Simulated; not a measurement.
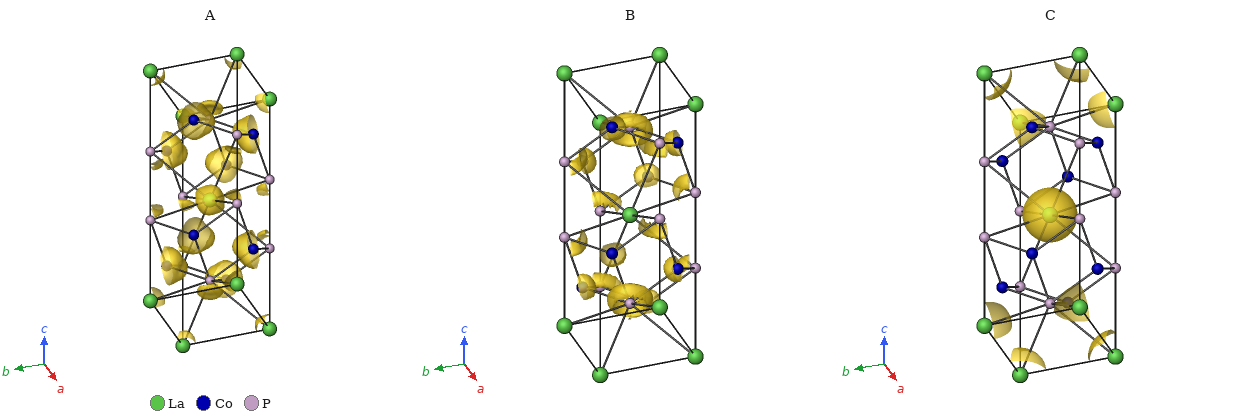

LaCo2P2: densities of the states in three energy windows, as isosurfaces (each at a level of its own) in the conventional cell.

Space group I4/mmm; the calculation finds a residual pressure of about −4 GPa at this fixed cell; spin-polarised. Net moment 1.1 μB in the 5-atom cell of the calculation; other magnetic orders weren't tried. The cell comes from a database of computed structures, not from a measurement.

These are results of DFT PBEsol, scalar-relativistic, plane waves, PAW, not measurements.

Core electrons are frozen (PAW), so the fields are smoothed inside the atomic spheres.

Match the panels to the energy ranges (zero at the Fermi level): −16.9 to −15.7 eV, −6.7 to −4.5 eV and 0.0 to +1.2 eV.

Answer. Panel A: 0.0 to +1.2 eV, the empty states just over the Fermi level, mainly Co 3d (50 %), P 3p (20 %) and La 5d (20 %).
Panel B: −6.7 to −4.5 eV, the lower third of the occupied valence band, mainly P 3p (50 %), Co 3d (25 %) and Co 4s (10 %).
Panel C: −16.9 to −15.7 eV, a separate group of bands (semicore or deep states), mainly La 5p (95 %).
The characters are Löwdin shares on a minimal set of atomic orbitals.

Run times: of two timed runs behind this (inputs of 5 atoms), the shorter took 36 s of wall time and the longer 98 s, on 2 threads of Arm Neoverse N1. Launch command: `dft run input.yaml --threads 2 --pin off --max-ram 4096MiB --backend cpu --events-out ev --progress --plain --runs-dir out`. The hosts were shared with other jobs. The program was a development build.
